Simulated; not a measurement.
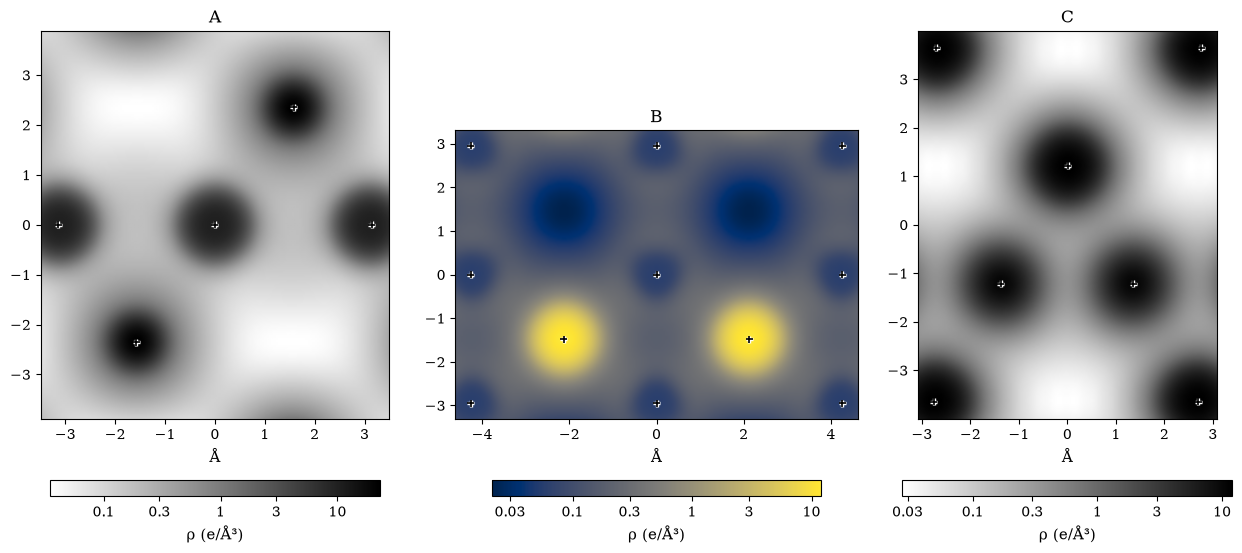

The valence charge density (pseudo) of 3 systems, each on a plane through atoms (crosses mark nuclei in the plane).

Computed with DFT, LDA, PAW with the program's default frozen-core files, scalar-relativistic.

System 1: PtPb, the (110) plane of the conventional cell. Space group P-1; changed on purpose from its base cell (equal xy, yz and zx shear strains of +2 %, PAW files); computed pressure about 7 GPa in this cell.

System 2: Al2Pt, the (010) plane of the conventional cell. Space group I4/mmm; changed on purpose from its base cell (equal xx and yy strain of +2 %, PAW files); computed pressure about −9 GPa in this cell.

```
Al Pt
1.0
     3.01410   -3.01410    0.00000
     3.01410    3.01410    0.00000
     0.00000    0.00000    5.91000
Al Pt
4 2
Cartesian
  1.5071 1.5071 1.4775
  1.5071 -1.5071 4.4325
  1.5071 -1.5071 1.4775
  1.5071 1.5071 4.4325
  0.0000 0.0000 0.0000
  3.0141 0.0000 2.9550
```

System 3: TiSb, the (110) plane of the conventional cell. Space group P-1; changed on purpose from its base cell (equal xy, yz and zx shear strains of +1 %, PAW files); computed pressure about −8 GPa in this cell; computed without spin polarisation.

```
CELL_PARAMETERS angstrom
-2.03388 3.54330 0.00751
4.10330 0.02052 0.02052
-0.03142 -0.03142 -6.28360
ATOMIC_POSITIONS crystal
Ti 0.00000 0.00000 0.00000
Ti 0.00000 0.00000 0.50000
Sb 0.66667 0.33333 0.75000
Sb 0.33333 0.66667 0.25000
```

Which map belongs to which system?

Panel A is system 3, TiSb: the plane holds Ti and Sb. Ti–Sb (2.83 Å): ρ is about 0.29 e/Å³ halfway. Panel B is system 2, Al2Pt: the plane holds Al and Pt. Al–Pt (2.59 Å): ρ at the midpoint is about 0.41 e/Å³. Panel C is system 1, PtPb: the plane holds Pt and Pb. Pb–Pb (2.73 Å): ρ at the midpoint is about 0.38 e/Å³.

Run times: 3 timed runs behind this (inputs of 3 to 4 atoms) took 12 s to 2.3 min of wall time each, on one thread of Arm Neoverse V1 or Intel Xeon at 2.5 GHz (Skylake/Cascade Lake). Launch command: `dft run input.yaml --threads 1 --pin off --max-ram 4096MiB --backend cpu --events-out ev --progress --plain --runs-dir out`. The hosts were shared with other jobs. The program was a development build.
